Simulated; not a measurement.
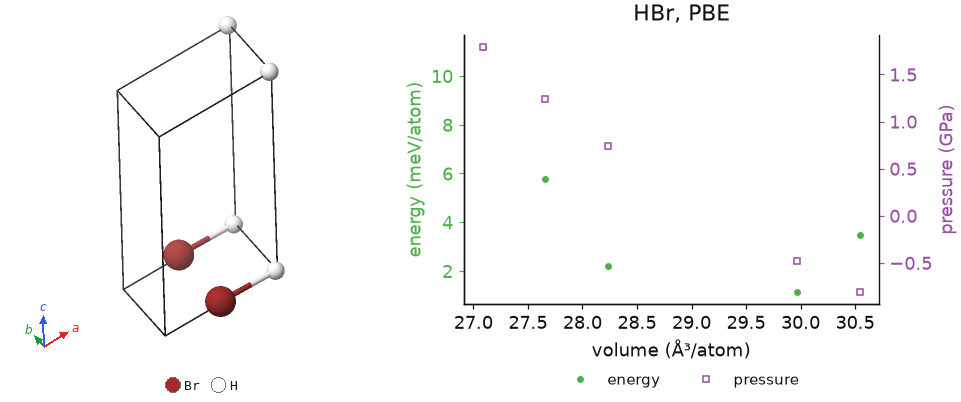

Plotted: energy and pressure against volume for HBr, space group P1 (No. 1). The conventional cell is drawn beside the plot.

Cell as given: a = 3.354 Å, b = 4.373 Å, c = 4.573 Å, α = 81.92°, β = 68.49°, γ = 67.45°; 2 atoms.

Computed with an electronic-structure code: plane-wave DFT, no spin polarisation; energies at scaled volumes of the given cell, shape and fractions fixed, counted from the fit's minimum, third-order Birch-Murnaghan fit. Level: PBE.

k mesh 9×7×6; occupations Fermi–Dirac; smearing width 0.05 eV; potentials built-in PAW; wave cutoff 420 eV; density cutoff 1680 eV.

The points at volume 28.81 Å³/atom and 29.39 Å³/atom are left out of the plot. What values does the calculation give there?

```
volume (Å³/atom)  energy (meV/atom)  pressure (GPa)
           28.81               0.37            0.29
           29.39               0.06           -0.11
```

Caveats: the atomic fractions, and in a volume scan the shape, are frozen while scaling, which makes layered, chain and framework solids too stiff.

The PBE equation of state behind this (2 atoms in its input) took 35 s of wall time on 2 threads of Arm Neoverse V1. The host was shared with other jobs. The program was a development build.
